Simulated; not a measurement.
## Geometry relaxation, with input and output: HfGe2 (part 1 of 2)

The run: geometry relaxation of HfGe2 (6 atoms in the cell). Method and program: DFT, r2SCAN, PAW with the program's default frozen-core files, scalar-relativistic, no spin polarisation.

The structure derives from an entry of the Crystallography Open Database. It belongs to a series of runs on one base structure; here: reactant 1 relaxed, PAW files.

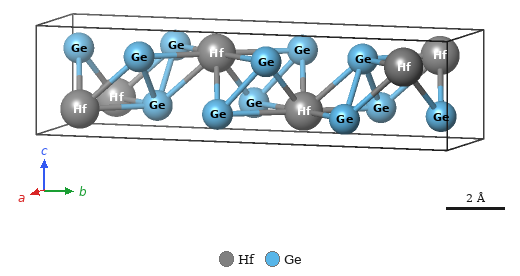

Fig. 1: The structure as given in the input (ball-and-stick view of the cell 2 times as large as that of the calculation, set on its symmetry axes, seen slightly off an axis).

### Input file
```yaml
crystal:
  lattice:
    - [1.9077, -7.502, 0.0]
    - [1.9077, 7.502, 0.0]
    - [0.0, 0.0, 3.7798]
  atoms:
    - { symbol: Hf, position: [0.894, 0.106, 0.25] }
    - { symbol: Hf, position: [0.106, 0.894, 0.75] }
    - { symbol: Ge, position: [0.25, 0.75, 0.25] }
    - { symbol: Ge, position: [0.75, 0.25, 0.75] }
    - { symbol: Ge, position: [0.559, 0.441, 0.25] }
    - { symbol: Ge, position: [0.441, 0.559, 0.75] }
kpoints:
  mp_grid: { grid: [9, 9, 9] }
scf:
  occupations: { method: fermi_dirac, width: 0.05 }
hamiltonian:
  xc: r2scan
  pseudopotentials: { kind: paw }
output:
  forces: true
  stress: true
  eigenvalues: true
  write_density: true
  write_potential: true
  elf: true
  volumetric_format: npy
relax:
  f_tol: 0.005
  max_steps: 50
  cell: {}
```

Command:
```bash
dft run input.yaml --threads 2 --pin off --max-ram 5120MiB --backend cpu --events-out ev --progress --plain --runs-dir out
```

### Log
```
basis.fft_grid_basis auto: the FFT boxes are laid along the combinations [[1, 1, 0], [0, 1, 0], [0, 0, 1]] of the cell's own vectors, 3.815, 7.741 and 3.780 Å long. The dense box has 30×60×30 points. Along the cell's own vectors, as sized, it would have 60×60×30, 2.00 times as many. Of the 8 symmetry operations that the crystal satisfies within crystal.symmetry.tolerance (time reversal apart; of a slab, those that keep its plane) the dense box along the cell's own vectors carries 8, and the one as laid loses 4 of those. basis.fft_grid_basis: typed keeps the cell's own vectors: state it where this run's energies or levels are differenced outside the engine with another run's, or held beside a run that keeps those vectors. Those combinations have planes normal to reciprocal vector 3, as the cell's own vectors have. Each planar average written beside output.write_density, output.write_potential has a row for each plane of the box: 30. The volumetric files lie along those combinations, not along the cell's own vectors: a cube or XSF file states them, and fields.json those of NumPy files.
Engine: dft, aarch64-unknown-linux-gnu
Pseudopotentials: kind: paw
Pseudopotential: Hf, paw, valence charge 26, recommended cutoff 500 eV (meta_gga), Hf.paw
Pseudopotential: Ge, paw, valence charge 14, recommended cutoff 500 eV (meta_gga), Ge.paw
Functional definition: r2SCAN
  parameter k0 = 0.174
  parameter k1 = 0.065
  parameter a1 = 4.9479
  exchange = r2scan_x(k0 = k0, k1 = k1, a1 = a1)
  correlation = r2scan_c
Crystal: 6 atoms, lattice volume = 108.190 Å³
Basis set: ecut = 500 eV, 2717 PW (Γ), FFT grids on a1+a2, a2, a3, exchange–correlation on 120×240×120 points (64 copies of the dense FFT grid, shifted against one another)
Bands: 65, of which v1, the nominal top of the filled ones, is band 54 counted from 1 (53 counted from 0)
Symmetry: 8 space group operations
Space group: Cmcm (ITA 63), of the structure as read, at distance tolerance 4.8e-5 Å
k-points: 125 of 729
Non-local potential: Hf, projectors of the file, l = 0: 3, l = 1: 2, l = 2: 2, l = 3: 3
Non-local potential: Ge, projectors of the file, l = 0: 2, l = 1: 2, l = 2: 3, l = 3: 1
PAW form: soft (Blöchl's): semilocal exchange-correlation on the pseudo side does not see the compensation charge
PAW frozen core: Hf, regenerated for the run's functional (the file was generated under x = pbe(κ = 0.804, μ = 0.2195149727645171), c = pbe(β = 0.06672455060314922))
PAW frozen core: Ge, regenerated for the run's functional (the file was generated under x = pbe(κ = 0.804, μ = 0.2195149727645171), c = pbe(β = 0.06672455060314922))
PAW one-centre angular grid: Hf, 974 points (default); XC on 160 Gauss nodes
PAW one-centre angular grid: Ge, 590 points (default); XC on 160 Gauss nodes
Initial density: superposition of atomic densities (neutral atoms: chi_scale 0, normalization atom), corrected by the library's trained network
Initial wavefunctions: pseudopotential atomic-orbital guess
Functional: x = r2scan, c = r2scan; τ floored in thin density (d = 2e-4 eV/Å³)
SCF iter   1: F=—  HF=-48680.551096 eV  |F-HF|=—  |Δ(HF+E_count)|=         —  Δρ=7.53e-3  dr2=3.05e-2  dr2_τ=6.28e-2  ethr=1.77e-3  ⟨swp⟩=5.1  Hψ=24187  notcnv=0  defer=134
preconditioner: auto → Kerker (q_TF=auto, 2.727 Å⁻¹)  [metal: Δε(μ)=0.005 eV  Ē_g=21.458 eV  σ=0.050 eV  W_gap=0.03  n_scr=44 (ndim 8)  ℏωp=36.4 eV  f_vac=0.000  D(μ)=1.71/eV (n_scr^D=6)]
SCF iter   2: F=—  HF=-48680.618150 eV  |F-HF|=—  |Δ(HF+E_count)|=   6.71e-2  Δρ=3.22e-3  dr2=9.62e-3  dr2_τ=1.84e-3  ethr=2.82e-5  ⟨swp⟩=2.0  Hψ=17157  notcnv=0  defer=343
SCF iter   3: F=—  HF=-48680.617903 eV  |F-HF|=—  |Δ(HF+E_count)|=   2.47e-4  Δρ=2.39e-3  dr2=4.75e-3  dr2_τ=2.19e-4  ethr=8.90e-6  ⟨swp⟩=2.0  Hψ=10961  notcnv=0  defer=343
SCF iter   4: F=—  HF=-48680.619477 eV  |F-HF|=—  |Δ(HF+E_count)|=   1.57e-3  Δρ=7.84e-4  dr2=7.66e-4  dr2_τ=4.22e-5  ethr=4.40e-6  ⟨swp⟩=2.0  Hψ=14537  notcnv=0  defer=343
SCF iter   5: F=—  HF=-48680.619277 eV  |F-HF|=—  |Δ(HF+E_count)|=   2.00e-4  Δρ=2.36e-4  dr2=2.54e-5  dr2_τ=2.94e-6  ethr=7.09e-7  ⟨swp⟩=2.0  Hψ=13634  notcnv=0  defer=343
SCF iter   6: F=—  HF=-48680.619302 eV  |F-HF|=—  |Δ(HF+E_count)|=   2.48e-5  Δρ=7.61e-5  dr2=8.05e-6  dr2_τ=1.91e-7  ethr=2.35e-8  ⟨swp⟩=2.0  Hψ=14542  notcnv=0  defer=343
SCF iter   7: F=—  HF=-48680.619305 eV  |F-HF|=—  |Δ(HF+E_count)|=   3.09e-6  Δρ=2.34e-5  dr2=9.00e-7  dr2_τ=3.72e-8  ethr=7.45e-9  ⟨swp⟩=2.0  Hψ=14215  notcnv=0  defer=343
SCF iter   8: F=—  HF=-48680.619305 eV  |F-HF|=—  |Δ(HF+E_count)|=   2.54e-7  Δρ=7.46e-6  dr2=1.05e-7  dr2_τ=2.48e-9  ethr=8.33e-10  ⟨swp⟩=2.0  Hψ=13543  notcnv=0  defer=343
SCF iter   9: F=-48680.619305 eV  HF=-48680.619305 eV  |F-HF|=5.20e-8  |Δ(HF+E_count)|=  9.68e-10  Δρ=4.38e-6  dr2=1.73e-8  dr2_τ=6.87e-10  ethr=9.26e-11  ⟨swp⟩=12.4  Hψ=57157  notcnv=0
SCF 1 converged in 9 iterations: F = -48680.619305 eV  dr2 = 1.73e-8
  greatest PAW one-centre occupation: 0.998 electrons in one spin orbital (limit 2), on the Hf atom at site 1 (counted from 0), in its partial waves of l = 3
relax step   1: F+E_penalty+E_count = -48680.61930519 eV  Δ(F+E_penalty+E_count) = +0.000e0 eV  max|allowed force component| = 5.806e-2 eV/Å  Δτ_max = 0.0000 Å  P = -1.703 GPa  Ω = 108.190 Å³  (9 SCF iters, dr2 threshold 1.00e-7 eV, accepted)
Crystal: 6 atoms, lattice volume = 104.874 Å³
Basis set: ecut = 500 eV, 2669 PW (Γ), FFT grids on a1+a2, a2, a3, exchange–correlation on 120×240×120 points (64 copies of the dense FFT grid, shifted against one another)
Initial density: handed on by an earlier stage of this run
Initial wavefunctions: those handed on with the density
iter 1 solved again at ethr=3.26e-5 eV; its pass at ethr=3.10e-3 eV (dr2=3.52e-2 eV) is discarded
SCF iter   1: F=—  HF=-48680.527897 eV  |F-HF|=—  |Δ(HF+E_count)|=         —  Δρ=3.96e-3  dr2=3.52e-2  dr2_τ=1.12e-1  ethr=3.26e-5  ⟨swp⟩=1.8  Hψ=36788  notcnv=0
preconditioner: auto → Kerker (q_TF=auto, 2.742 Å⁻¹)  [metal: Δε(μ)=0.029 eV  Ē_g=21.342 eV  σ=0.050 eV  W_gap=0.14  n_scr=44 (ndim 8)  ℏωp=37.0 eV  f_vac=0.000  D(μ)=1.57/eV (n_scr^D=2)]
SCF iter   2: F=—  HF=-48680.614583 eV  |F-HF|=—  |Δ(HF+E_count)|=   8.67e-2  Δρ=1.99e-3  dr2=7.44e-3  dr2_τ=3.36e-4  ethr=3.26e-5  ⟨swp⟩=2.0  Hψ=16255  notcnv=0
SCF iter   3: F=—  HF=-48680.613856 eV  |F-HF|=—  |Δ(HF+E_count)|=   7.27e-4  Δρ=8.80e-4  dr2=1.69e-3  dr2_τ=6.08e-5  ethr=6.89e-6  ⟨swp⟩=2.0  Hψ=11342  notcnv=0
SCF iter   4: F=—  HF=-48680.613273 eV  |F-HF|=—  |Δ(HF+E_count)|=   5.83e-4  Δρ=4.35e-4  dr2=4.26e-4  dr2_τ=1.27e-5  ethr=1.57e-6  ⟨swp⟩=2.0  Hψ=14700  notcnv=0
SCF iter   5: F=—  HF=-48680.613285 eV  |F-HF|=—  |Δ(HF+E_count)|=   1.15e-5  Δρ=1.75e-4  dr2=6.93e-5  dr2_τ=2.89e-6  ethr=3.95e-7  ⟨swp⟩=2.0  Hψ=11365  notcnv=0
SCF iter   6: F=—  HF=-48680.613278 eV  |F-HF|=—  |Δ(HF+E_count)|=   6.93e-6  Δρ=7.38e-5  dr2=9.80e-6  dr2_τ=4.46e-7  ethr=6.41e-8  ⟨swp⟩=2.0  Hψ=14883  notcnv=0
SCF iter   7: F=—  HF=-48680.613277 eV  |F-HF|=—  |Δ(HF+E_count)|=   7.50e-7  Δρ=4.15e-5  dr2=3.37e-6  dr2_τ=6.91e-8  ethr=9.07e-9  ⟨swp⟩=2.0  Hψ=14878  notcnv=0
SCF iter   8: F=-48680.613277 eV  HF=-48680.613277 eV  |F-HF|=1.51e-7  |Δ(HF+E_count)|=   4.29e-7  Δρ=1.60e-5  dr2=3.79e-7  dr2_τ=5.63e-9  ethr=5.56e-10  ⟨swp⟩=6.6  Hψ=57825  notcnv=0
the search or the solves at the SCF's close seem to have found levels that the self-consistency loop had missed (the run counts 1). By its estimate they hold under 1e-12 electrons; where the run keeps them, the occupations were computed again with them
SCF 2 converged in 8 iterations: F = -48680.613277 eV  dr2 = 3.79e-7
relax step   2: F+E_penalty+E_count = -48680.61327719 eV  Δ(F+E_penalty+E_count) = +6.028e-3 eV  max|allowed force component| = 2.049e-1 eV/Å  Δτ_max = 0.0199 Å  P = +2.379 GPa  Ω = 104.874 Å³  energy of the carried Pulay correction = +9.581e-4 eV  (8 SCF iters, dr2 threshold 6.00e-7 eV, rejected (line search))
Crystal: 6 atoms, lattice volume = 106.959 Å³
Basis set: ecut = 500 eV, 2697 PW (Γ), FFT grids on a1+a2, a2, a3, exchange–correlation on 120×240×120 points (64 copies of the dense FFT grid, shifted against one another)
iter 1 solved again at ethr=1.48e-5 eV; its pass at ethr=3.10e-3 eV (dr2=1.60e-2 eV) is discarded
SCF iter   1: F=—  HF=-48680.592519 eV  |F-HF|=—  |Δ(HF+E_count)|=         —  Δρ=2.65e-3  dr2=1.61e-2  dr2_τ=5.41e-2  ethr=1.48e-5  ⟨swp⟩=2.0  Hψ=30868  notcnv=0
preconditioner: auto → Kerker (q_TF=auto, 2.733 Å⁻¹)  [metal: Δε(μ)=0.007 eV  Ē_g=21.330 eV  σ=0.050 eV  W_gap=0.04  n_scr=44 (ndim 8)  ℏωp=36.6 eV  f_vac=0.000  D(μ)=1.69/eV (n_scr^D=6)]
SCF iter   2: F=—  HF=-48680.631214 eV  |F-HF|=—  |Δ(HF+E_count)|=   3.87e-2  Δρ=1.30e-3  dr2=3.51e-3  dr2_τ=1.31e-4  ethr=1.48e-5  ⟨swp⟩=2.0  Hψ=16252  notcnv=0
SCF iter   3: F=—  HF=-48680.630814 eV  |F-HF|=—  |Δ(HF+E_count)|=   4.00e-4  Δρ=5.74e-4  dr2=8.60e-4  dr2_τ=1.92e-5  ethr=3.25e-6  ⟨swp⟩=2.0  Hψ=11342  notcnv=0
SCF iter   4: F=—  HF=-48680.630580 eV  |F-HF|=—  |Δ(HF+E_count)|=   2.34e-4  Δρ=2.80e-4  dr2=2.42e-4  dr2_τ=5.44e-6  ethr=7.96e-7  ⟨swp⟩=2.0  Hψ=14611  notcnv=0
SCF iter   5: F=—  HF=-48680.630574 eV  |F-HF|=—  |Δ(HF+E_count)|=   6.25e-6  Δρ=1.24e-4  dr2=4.14e-5  dr2_τ=1.29e-6  ethr=2.24e-7  ⟨swp⟩=2.0  Hψ=11352  notcnv=0
SCF iter   6: F=—  HF=-48680.630564 eV  |F-HF|=—  |Δ(HF+E_count)|=   9.90e-6  Δρ=4.44e-5  dr2=3.43e-6  dr2_τ=1.40e-7  ethr=3.84e-8  ⟨swp⟩=2.0  Hψ=14702  notcnv=0
SCF iter   7: F=—  HF=-48680.630564 eV  |F-HF|=—  |Δ(HF+E_count)|=   1.23e-7  Δρ=2.46e-5  dr2=1.26e-6  dr2_τ=3.99e-8  ethr=3.17e-9  ⟨swp⟩=2.0  Hψ=14883  notcnv=0
SCF iter   8: F=—  HF=-48680.630564 eV  |F-HF|=—  |Δ(HF+E_count)|=   3.12e-7  Δρ=1.04e-5  dr2=1.48e-7  dr2_τ=1.69e-9  ethr=1.17e-9  ⟨swp⟩=2.0  Hψ=14886  notcnv=0
SCF iter   9: F=—  HF=-48680.630564 eV  |F-HF|=—  |Δ(HF+E_count)|=   1.03e-8  Δρ=2.75e-6  dr2=1.17e-8  dr2_τ=8.03e-10  ethr=1.37e-10  ⟨swp⟩=2.0  Hψ=14887  notcnv=0
SCF iter  10: F=—  HF=-48680.630564 eV  |F-HF|=—  |Δ(HF+E_count)|=   3.25e-9  Δρ=9.98e-7  dr2=1.76e-9  dr2_τ=6.38e-11  ethr=1.08e-11  ⟨swp⟩=2.0  Hψ=14885  notcnv=0
SCF iter  11: F=—  HF=-48680.630564 eV  |F-HF|=—  |Δ(HF+E_count)|=  3.35e-10  Δρ=5.74e-7  dr2=4.30e-10  dr2_τ=8.80e-12  ethr=1.63e-12  ⟨swp⟩=2.0  Hψ=13888  notcnv=0
SCF iter  12: F=—  HF=-48680.630564 eV  |F-HF|=—  |Δ(HF+E_count)|=  2.18e-10  Δρ=2.72e-7  dr2=8.67e-11  dr2_τ=2.36e-12  ethr=1.00e-12  ⟨swp⟩=2.0  Hψ=13263  notcnv=0
SCF iter  13: F=-48680.630564 eV  HF=-48680.630564 eV  |F-HF|=7.28e-12  |Δ(HF+E_count)|=  2.91e-11  Δρ=7.36e-8  dr2=1.46e-11  dr2_τ=2.44e-13  ethr=1.00e-12  ⟨swp⟩=5.5  Hψ=36098  notcnv=0
SCF 3 converged in 13 iterations: F = -48680.630564 eV  dr2 = 1.46e-11
relax step   3: F+E_penalty+E_count = -48680.63056420 eV  Δ(F+E_penalty+E_count) = -1.126e-2 eV  max|allowed force component| = 1.380e-2 eV/Å  Δτ_max = 0.0056 Å  P = -0.251 GPa  Ω = 106.959 Å³  energy of the carried Pulay correction = +3.522e-4 eV  (13 SCF iters, accepted)
Crystal: 6 atoms, lattice volume = 106.803 Å³
iter 1 solved again at ethr=4.13e-7 eV; its pass at ethr=3.10e-3 eV (dr2=4.46e-4 eV) is discarded
SCF iter   1: F=—  HF=-48680.629828 eV  |F-HF|=—  |Δ(HF+E_count)|=         —  Δρ=4.71e-4  dr2=4.45e-4  dr2_τ=2.07e-3  ethr=4.13e-7  ⟨swp⟩=2.2  Hψ=31787  notcnv=0
preconditioner: auto → Kerker (q_TF=auto, 2.733 Å⁻¹)  [metal: Δε(μ)=0.000 eV  Ē_g=21.312 eV  σ=0.050 eV  W_gap=0.00  n_scr=44 (ndim 8)  ℏωp=36.6 eV  f_vac=0.000  D(μ)=1.67/eV (n_scr^D=6)]
SCF iter   2: F=—  HF=-48680.630986 eV  |F-HF|=—  |Δ(HF+E_count)|=   1.16e-3  Δρ=2.62e-4  dr2=1.63e-4  dr2_τ=2.71e-6  ethr=4.12e-7  ⟨swp⟩=2.0  Hψ=14887  notcnv=0
SCF iter   3: F=—  HF=-48680.630959 eV  |F-HF|=—  |Δ(HF+E_count)|=   2.72e-5  Δρ=9.05e-5  dr2=2.65e-5  dr2_τ=9.44e-7  ethr=1.51e-7  ⟨swp⟩=2.1  Hψ=9682  notcnv=0
SCF iter   4: F=—  HF=-48680.630954 eV  |F-HF|=—  |Δ(HF+E_count)|=   4.96e-6  Δρ=5.55e-5  dr2=8.20e-6  dr2_τ=2.59e-7  ethr=2.46e-8  ⟨swp⟩=2.0  Hψ=11399  notcnv=0
SCF iter   5: F=—  HF=-48680.630953 eV  |F-HF|=—  |Δ(HF+E_count)|=   1.14e-6  Δρ=3.50e-5  dr2=1.61e-6  dr2_τ=7.43e-8  ethr=7.59e-9  ⟨swp⟩=2.0  Hψ=11345  notcnv=0
SCF iter   6: F=-48680.630953 eV  HF=-48680.630953 eV  |F-HF|=5.85e-8  |Δ(HF+E_count)|=   2.24e-7  Δρ=1.03e-5  dr2=1.77e-7  dr2_τ=3.06e-9  ethr=3.09e-10  ⟨swp⟩=7.0  Hψ=54633  notcnv=0
SCF 4 converged in 6 iterations: F = -48680.630953 eV  dr2 = 1.77e-7
relax step   4: F+E_penalty+E_count = -48680.63095294 eV  Δ(F+E_penalty+E_count) = -3.887e-4 eV  max|allowed force component| = 8.454e-3 eV/Å  Δτ_max = 0.0032 Å  P = -0.018 GPa  Ω = 106.803 Å³  energy of the carried Pulay correction = +3.971e-4 eV  (6 SCF iters, dr2 threshold 3.34e-7 eV, accepted)
Crystal: 6 atoms, lattice volume = 106.752 Å³
iter 1 solved again at ethr=1.65e-7 eV; its pass at ethr=3.10e-3 eV (dr2=1.78e-4 eV) is discarded
SCF iter   1: F=—  HF=-48680.630805 eV  |F-HF|=—  |Δ(HF+E_count)|=         —  Δρ=2.00e-4  dr2=1.75e-4  dr2_τ=3.94e-4  ethr=1.65e-7  ⟨swp⟩=2.0  Hψ=28566  notcnv=0
preconditioner: auto → Kerker (q_TF=auto, 2.734 Å⁻¹)  [metal: Δε(μ)=0.004 eV  Ē_g=21.313 eV  σ=0.050 eV  W_gap=0.02  n_scr=44 (ndim 8)  ℏωp=36.7 eV  f_vac=0.000  D(μ)=1.68/eV (n_scr^D=6)]
SCF iter   2: F=—  HF=-48680.631005 eV  |F-HF|=—  |Δ(HF+E_count)|=   1.99e-4  Δρ=1.14e-4  dr2=7.36e-5  dr2_τ=4.90e-7  ethr=1.62e-7  ⟨swp⟩=2.0  Hψ=14753  notcnv=0
SCF iter   3: F=—  HF=-48680.630995 eV  |F-HF|=—  |Δ(HF+E_count)|=   9.20e-6  Δρ=4.07e-5  dr2=9.26e-6  dr2_τ=1.37e-7  ethr=6.82e-8  ⟨swp⟩=2.0  Hψ=8889  notcnv=0
SCF iter   4: F=—  HF=-48680.630989 eV  |F-HF|=—  |Δ(HF+E_count)|=   6.32e-6  Δρ=2.72e-5  dr2=2.25e-6  dr2_τ=6.43e-8  ethr=8.57e-9  ⟨swp⟩=2.0  Hψ=11324  notcnv=0
SCF iter   5: F=—  HF=-48680.630989 eV  |F-HF|=—  |Δ(HF+E_count)|=   2.93e-7  Δρ=1.50e-5  dr2=3.03e-7  dr2_τ=1.79e-8  ethr=2.09e-9  ⟨swp⟩=2.0  Hψ=11352  notcnv=0
SCF iter   6: F=—  HF=-48680.630989 eV  |F-HF|=—  |Δ(HF+E_count)|=   1.56e-8  Δρ=5.51e-6  dr2=4.38e-8  dr2_τ=1.10e-9  ethr=2.81e-10  ⟨swp⟩=2.0  Hψ=11362  notcnv=0
SCF iter   7: F=—  HF=-48680.630989 eV  |F-HF|=—  |Δ(HF+E_count)|=   9.25e-9  Δρ=3.06e-6  dr2=1.81e-8  dr2_τ=3.52e-10  ethr=8.38e-12  ⟨swp⟩=7.0  Hψ=48280  notcnv=0
SCF iter   8: F=-48680.630989 eV  HF=-48680.630989 eV  |F-HF|=1.60e-10  |Δ(HF+E_count)|=   3.37e-9  Δρ=1.10e-6  dr2=1.79e-9  dr2_τ=4.38e-11  ethr=8.38e-12  ⟨swp⟩=6.8  Hψ=42795  notcnv=0
SCF 5 converged in 8 iterations: F = -48680.630989 eV  dr2 = 1.79e-9
relax step   5: F+E_penalty+E_count = -48680.63098875 eV  Δ(F+E_penalty+E_count) = -3.582e-5 eV  max|allowed force component| = 1.796e-3 eV/Å  Δτ_max = 0.0015 Å  P = +0.022 GPa  Ω = 106.752 Å³  energy of the carried Pulay correction = +4.119e-4 eV  (8 SCF iters, dr2 threshold 9.05e-9 eV, accepted)
Initial wavefunctions: pseudopotential atomic-orbital guess (no wavefunctions were taken with the density)
iter 1 solved again at ethr=2.49e-8 eV; its pass at ethr=3.10e-3 eV (dr2=2.68e-5 eV) is discarded
SCF iter   1: F=—  HF=-48680.630595 eV  |F-HF|=—  |Δ(HF+E_count)|=         —  Δρ=1.62e-5  dr2=2.84e-8  dr2_τ=1.55e-7  ethr=2.49e-8  ⟨swp⟩=3.4  Hψ=48406  notcnv=0
preconditioner: auto → Kerker (q_TF=auto, 2.734 Å⁻¹)  [metal: Δε(μ)=0.004 eV  Ē_g=21.315 eV  σ=0.050 eV  W_gap=0.02  n_scr=44 (ndim 8)  ℏωp=36.7 eV  f_vac=0.000  D(μ)=1.68/eV (n_scr^D=6)]
SCF iter   2: F=—  HF=-48680.630596 eV  |F-HF|=—  |Δ(HF+E_count)|=   4.45e-7  Δρ=1.04e-5  dr2=2.77e-8  dr2_τ=9.72e-9  ethr=2.63e-11  ⟨swp⟩=2.1  Hψ=14905  notcnv=0
SCF iter   3: F=—  HF=-48680.630596 eV  |F-HF|=—  |Δ(HF+E_count)|=   2.70e-7  Δρ=3.57e-6  dr2=4.40e-9  dr2_τ=1.02e-9  ethr=2.57e-11  ⟨swp⟩=2.0  Hψ=10123  notcnv=0
SCF iter   4: F=—  HF=-48680.630596 eV  |F-HF|=—  |Δ(HF+E_count)|=   2.06e-8  Δρ=6.68e-7  dr2=3.14e-10  dr2_τ=2.96e-11  ethr=4.08e-12  ⟨swp⟩=2.0  Hψ=13438  notcnv=0
SCF iter   5: F=—  HF=-48680.630596 eV  |F-HF|=—  |Δ(HF+E_count)|=  9.82e-10  Δρ=2.11e-7  dr2=7.94e-11  dr2_τ=9.34e-12  ethr=1.00e-12  ⟨swp⟩=3.0  Hψ=16150  notcnv=0
SCF iter   6: F=-48680.630596 eV  HF=-48680.630596 eV  |F-HF|=1.46e-11  |Δ(HF+E_count)|=  8.00e-11  Δρ=1.24e-7  dr2=2.43e-11  dr2_τ=1.02e-12  ethr=1.00e-12  ⟨swp⟩=5.0  Hψ=35709  notcnv=0
SCF 6 converged in 6 iterations: F = -48680.630596 eV  dr2 = 2.43e-11
relax step   6: F+E_penalty+E_count = -48680.63059581 eV  Δ(F+E_penalty+E_count) = +3.929e-4 eV  max|allowed force component| = 1.813e-3 eV/Å  Δτ_max = 0.0000 Å  P = +0.019 GPa  Ω = 106.752 Å³  stress off target by 2.52e-2 GPa  SCF on the basis re-selected at this cell (its energy is not comparable with the rows above)  (6 SCF iters)
```

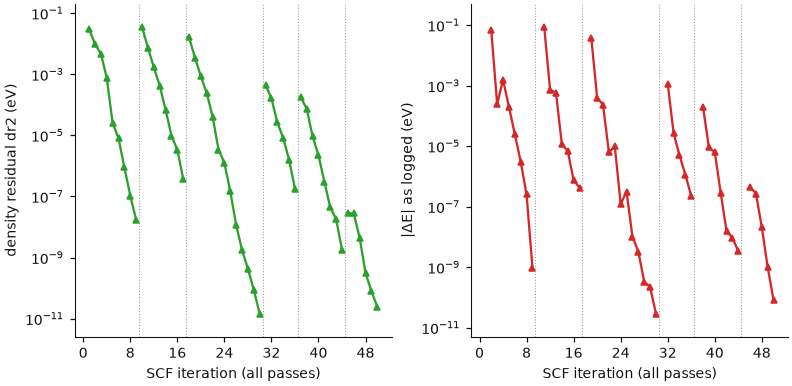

Fig. 2: Convergence of the self-consistent field: density residual dr2 and size of the energy change against the SCF iteration. The dotted lines part the SCF passes of the relaxation: geometry steps, rejected trials and re-solves on a re-selected basis. The 6 passes take 6 to 13 iterations each, 50 in all.

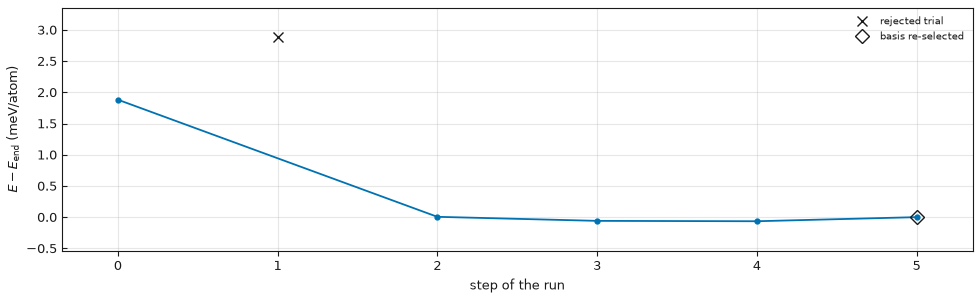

Fig. 3: Progress of the relaxation, step by step (the first geometry is step 0 here and step 1 in the log).

The run behind this (6 atoms in its input) took 7.6 min (wall time) on 2 threads of Arm Neoverse V1, with a peak memory of 1.2 GiB. The host was shared, so the time is rough. The program was a development build.
